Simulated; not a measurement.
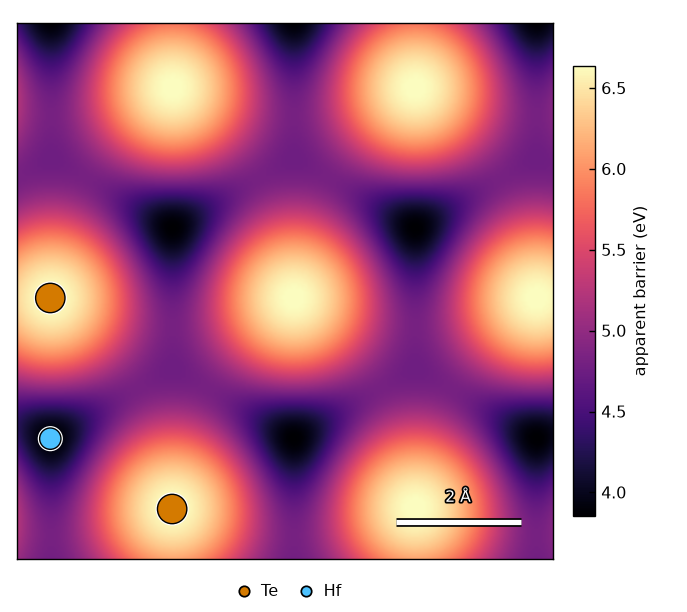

Map of the apparent barrier height, 0.952 eV Å² × (d ln I/dz)², 3.8 Å above monolayer HfTe2 at +0.50 V; lighter colours are higher.

Model: Tersoff–Hamann, s-wave tip, no tip–sample forces. Bias windows are sharp sums over the levels of the k mesh.

Theory: DFT PBE+D3(BJ), scalar-relativistic, plane waves, PAW. Cutoff 420 eV, 24 × 24 k-points, Gaussian smearing 0.05 eV, dipole correction. No spin polarisation. Spin–orbit coupling is left out; with Te and Hf it can shift levels and gaps. The run warns that the functional's potential is rough in the thin density of the vacuum, where the tip is; weak contrasts and barriers may feel it.

Question: Where is the apparent barrier highest and lowest, and over what range?

Answer: It is highest, 6.6 eV, over the top Te atoms, and lowest, 3.9 eV, over the sites above the Hf atoms 1.8 Å below the top plane. The vacuum level lies 4.63 eV above zero bias. The high values lie on or round the bright spots: there the density falls fastest, as the corrugation dies out with height.

Time and hardware: 3 timed runs behind this (inputs of 3 atoms) took 9.5 to 29 s of wall time each, on one thread of AMD EPYC 9R45 (Zen 5). For example: PBE+D3(BJ) relaxation, 9.5 s. The hosts were shared with other jobs. The program was a development build.
